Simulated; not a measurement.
Input file:

```
crystal:
  lattice:
    - [3.252826, 0.0, 0.0]
    - [0.0, 3.252826, 0.0]
    - [0.0, 0.0, 3.252826]
  atoms:
    - { symbol: Hf, position: [0.0, 0.0, 0.0] }
    - { symbol: Pt, position: [0.5, 0.5, 0.5] }
  symmetry: { tolerance: 0.0003 }
kpoints:
  mp_grid: { grid: [4, 4, 4], shift: [0, 0, 0] }
magnetization:
  spin_polarized: false
scf:
  occupations: { method: fermi_dirac }
hamiltonian:
  pseudopotentials: { kind: paw }
  xc: hse06
basis:
  ecutwfc: 420
  fft_grid_basis: typed
output:
  forces: true
  stress: true
  eigenvalues: true
  bader: true
  populations: true
  elf: true
  write_potential: true
  volumetric_format: npy
  dos:
    e_range: [-12, 8]
    de: 0.05
    projected: { site_lists: { Hf: [Hf], Pt: [Pt] } }
```

Below, planes, directions and counts refer to the conventional cell (a = 3.25 Å, b = 3.25 Å, c = 3.25 Å, α = 90.00°, β = 90.00°, γ = 90.00°).

Space group Pm-3m; computed pressure about 13 GPa in this cell.

The calculation used DFT, PAW plane waves, HSE06.

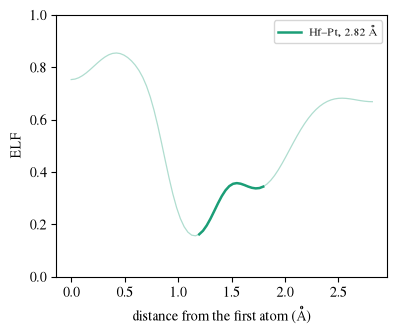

HfPt. Electron localisation function along straight lines between neighbouring atoms. Thin, pale parts lie inside the atomic spheres.

Core electrons are frozen (PAW), and the valence fields are smoothed inside the atomic spheres.

Question: What can be read from the curves?

Answer: Hf–Pt (2.82 Å): the ELF is about 0.30 at the midpoint.

The run behind this (2 atoms in its input) took 13 s (wall time) on 2 threads (processor not recorded). The program was a development build.
